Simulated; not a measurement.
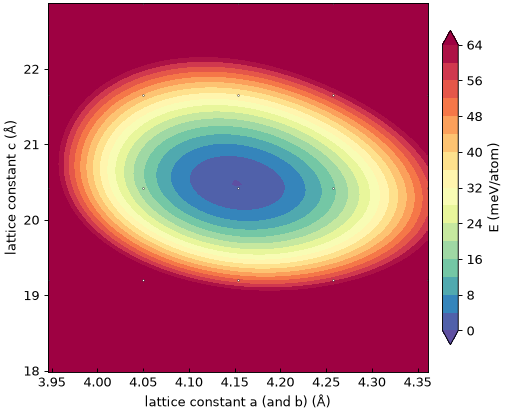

InGaAs2 (R3m, No. 160; 4 atoms in the cell). 
- The energy is mapped over the lattice constants a and c of the conventional cell.
- First axis: lattice constant a (and b). Second axis: lattice constant c.
- Nothing is relaxed (fractional coordinates fixed).
- The grid has 5 × 5 points.
- Points are written as (first, second).
- Energies: meV/atom, counted from the lowest grid point.
- 9 points of the grid have a gap on the k-mesh.
- Method: DFT PBEsol, scalar-relativistic, plane waves, PAW. Settings: cutoff 420 eV, k-mesh 12×12×12, gaussian smearing 0.15 eV, no spin polarisation.

In the figure: filled contours, dots at the grid points, one colour for all values above the top of the scale. Between grid points the surface is interpolated.

Estimate the position of the minimum and the force constants in these coordinates.

The interpolated minimum is at lattice constant a (and b) ≈ 4.153 Å, lattice constant c ≈ 20.43 Å. The curvatures there are about 12 eV/Å² and 0.22 eV/Å², with a cross term of about 0.29 eV/Å² (per cell of 4 atoms). Round the minimum the valley is somewhat tilted: raising lattice constant a (and b) shifts the best value of lattice constant c downwards (coupling k₁₂/√(k₁₁k₂₂) about 0.2).

PAW datasets: the set soft_1.

Cost: the run behind this (4 atoms in its input) needed 29 min on 2 threads of Arm Neoverse N1. Command: `dft run input.yaml --threads 2 --pin off --max-ram 4096MiB --backend cpu --events-out ev --progress --plain --runs-dir out`. The host was shared with other jobs. The program was a development build.
